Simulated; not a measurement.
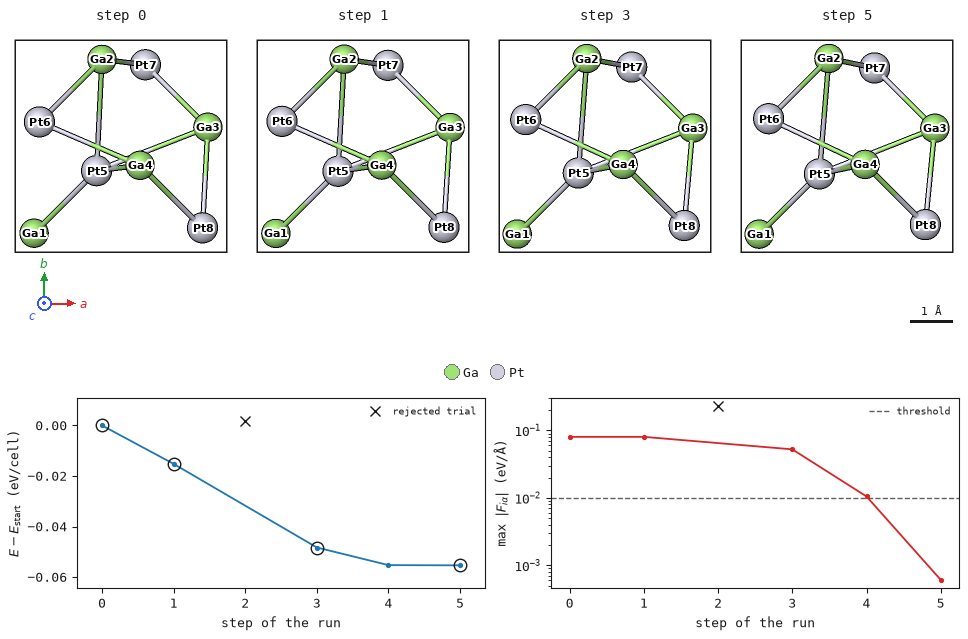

Frames of a relaxation of crystalline GaPt (set up in P2_13), marked on the history of the run. Style: ball-and-stick. Shown: the cell of the calculation, along the c axis.

All numbers below come from an electronic-structure code, DFT PBE, scalar-relativistic, plane waves, PAW. Settings: plane-wave cutoff 420 eV; k-point mesh 8 × 8 × 8; occupations gaussian; smearing width 0.1 eV; no spin polarisation; atoms relaxed in a fixed cell; force threshold 0.01 eV/Å; at most 30 steps.

### Describe the path.

The largest moves, 0.13 Å, are those of Pt5, Pt6, Pt7 and Pt8. Pt6 goes along [1 1 −1]. By element the largest moves are Pt 0.13 Å, Ga 0.04 Å. The lattice vectors keep their values. Among the contacts that change: Ga1–Pt6 2.896 → 3.015 Å, Ga1–Pt5 2.621 → 2.527 Å, Ga1–Pt6 (another image) 2.657 → 2.595 Å. The space group stays P2_13 (No. 198). The energy falls by 55.4 meV per cell of the calculation in 4 accepted moves (5 points after the start). The largest force component goes from 0.08 to 0.00061 eV/Å. The line search rejected the trial step at point 2 of the run, counted from 0. Cost: 7.9 min on 1 thread of Intel(R) Xeon(R) Processor @ 2.50GHz (Skylake/Cascade Lake), with other jobs on the host, peak memory 0.63 GiB. From step 0 to 1: Pt atoms move most (0.02 Å), energy −15.2 meV per cell of the calculation. From step 1 to 3: Pt atoms move most (0.07 Å), energy −33.1 meV per cell of the calculation. From step 3 to 5: Pt atoms move most (0.04 Å), energy −7.1 meV per cell of the calculation.
